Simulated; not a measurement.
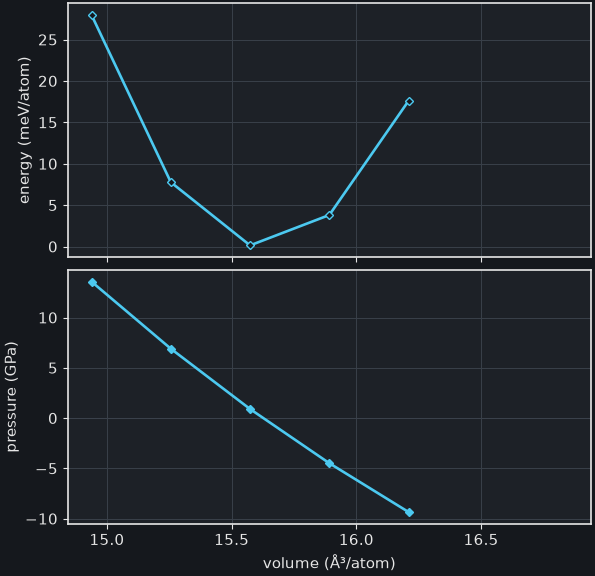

The plot gives the computed energy and pressure against volume for Mo, space group Im-3m (No. 229).

Structure:
```cif
data_structure
_symmetry_space_group_name_H-M 'P 1'
_symmetry_Int_Tables_number 1
_cell_length_a 2.7432
_cell_length_b 2.7432
_cell_length_c 2.7432
_cell_angle_alpha 109.471
_cell_angle_beta 109.471
_cell_angle_gamma 109.471
_cell_volume 15.89
loop_
_atom_site_label
_atom_site_type_symbol
_atom_site_fract_x
_atom_site_fract_y
_atom_site_fract_z
_atom_site_occupancy
Mo1 Mo 0.00000 0.00000 0.00000 1
```

Computed with an electronic-structure code: plane-wave DFT, no spin polarisation; energies at scaled volumes of the given cell, shape and fractions fixed, counted from the fit's minimum, third-order Birch-Murnaghan fit. Level: r2SCAN.

- k mesh: 12×12×12
- occupations: Fermi–Dirac
- smearing width: 0.05 eV
- potentials: built-in PAW
- wave cutoff: 500 eV
- density cutoff: 2000 eV

The points at volume 16.53 Å³/atom and 16.85 Å³/atom are left out of the plot. What values does the calculation give there?

```tsv
volume (Å³/atom)	energy (meV/atom)	pressure (GPa)
16.53	40.55	-13.70
16.85	71.68	-17.60
```

Cost: the r2SCAN equation of state behind this needed 7.7 s of wall time on 2 threads of Arm Neoverse V2. The host was shared, and the program was a development build.
